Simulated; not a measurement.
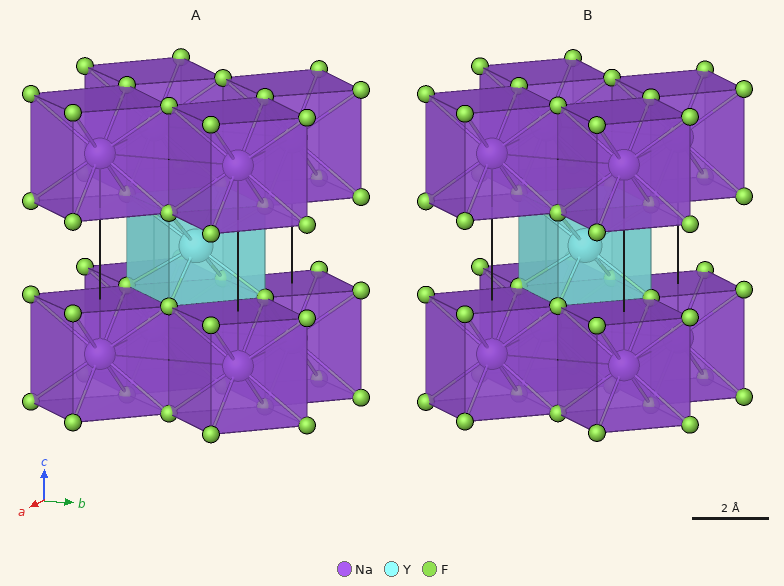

Two geometries of solid NaYF4 (built on the database structure type) at its r2SCAN-relaxed geometry: one is the relaxed structure, the other was perturbed away from it. Style: polyhedral. Shown: the cell of the calculation, slightly off an axis.

Theory: DFT, r2SCAN, plane waves, PAW. (plane-wave cutoff 500 eV; k-point mesh 6 × 6 × 6; occupations fixed; no spin polarisation)

### Which is the distorted one, and what does the distortion cost?

Structure A is the perturbed one. The cell is strained by +4.6 % along b and none across it (volume +4.6 %). The atoms were relaxed with r2SCAN under that strain, and this is a single point on that geometry. Some distances before and after: F–Na 2.390 → 2.405 to 2.458 Å, F–Y 2.279 → 2.280 to 2.338 Å. The space group (tolerance 0.01 Å) goes from P4/mmm (No. 123) to Pmmm (No. 47). It costs 13.4 meV per atom. Pressure: 0.0 GPa before, −3.6 GPa after. The principal stresses (compression positive) are −1.0 GPa along c, −2.8 GPa along a, −6.9 GPa along b. The forces stay under 0.01 eV/Å.

Time and hardware: of two timed runs behind this (r2SCAN single point; inputs of 6 atoms), the shorter took 3.4 s of wall time and the longer 5.7 s, on 4 threads of Arm Neoverse V2. The hosts were shared, so the times are rough. The program was a development build.
